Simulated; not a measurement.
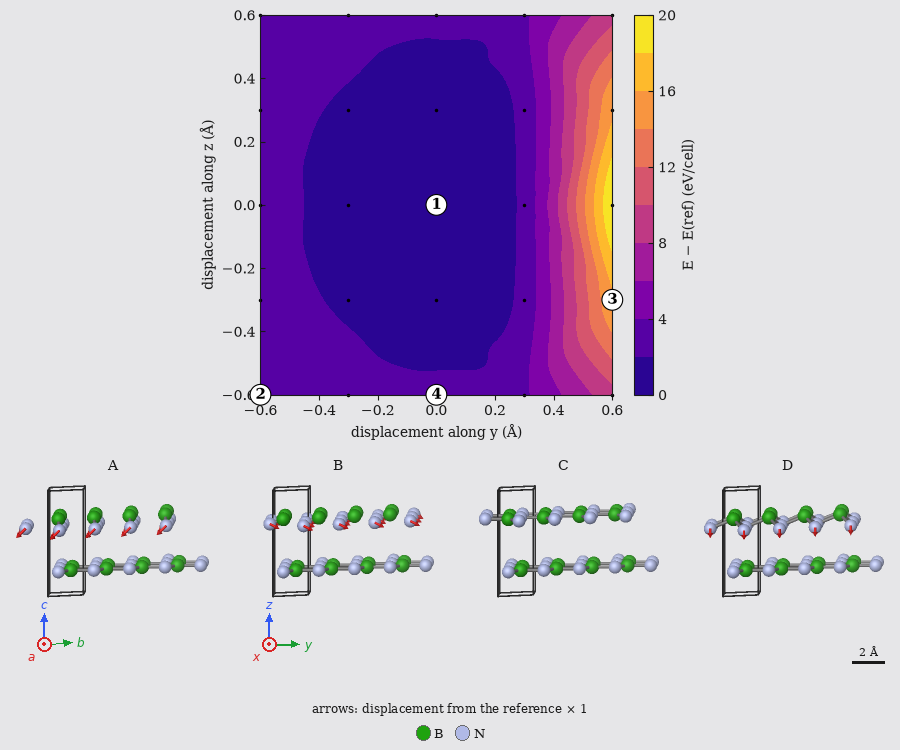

A scan of crystalline BN (P6_3/mmc): an N atom (one in each cell of 4 atoms) is moved over the plane of the Cartesian directions y and z, all else fixed. The map is interpolated between the computed points (dots). The frames are shuffled; each belongs to one numbered point. The picture is a ball-and-stick view of the cell of the calculation, repeated 2 × 4 × 1 with one cell outlined, seen nearly along the normal of the scanned plane. Red arrows: displacements from the reference.

The calculation used an electronic-structure code, DFT PBE+D3(BJ), scalar-relativistic, plane waves, PAW. Settings: plane-wave cutoff 420 eV; k-point mesh 12 × 12 × 4; occupations gaussian; smearing width 0.05 eV; no spin polarisation. Energies (free energies at the smearing named) are counted from the relaxed crystal.

Which frame belongs to which numbered point?

Point 1 is frame C, at (0.00, 0.00) and 0.00 eV/cell; 2 is frame A, at (−0.60, −0.60) and 3.71 eV/cell; 3 is frame B, at (0.60, −0.30) and 15.59 eV/cell; 4 is frame D, at (0.00, −0.60) and 2.52 eV/cell. In pairs of (displacement along y (Å); displacement along z (Å)): the lowest computed point lies at (0.00, 0.00) (0.00 eV/cell), the highest at (0.60, 0.00) (19.77 eV/cell). The band gap on the mesh, 4.27 eV in the reference, closes at 3 of the 15 computed points.

Timing: 15 of the runs behind this (PBE+D3(BJ) single point; inputs of 4 atoms) took 4.1 to 14 s of wall time each (median 8.9 s), on 2 threads of Intel Xeon at 2.5 GHz (Skylake/Cascade Lake). Launch command: `dft run input.yaml --threads 2 --pin off --max-ram 5120MiB --backend cpu --events-out ev --progress --plain --runs-dir out`. The hosts were shared with other jobs. The program was a development build.
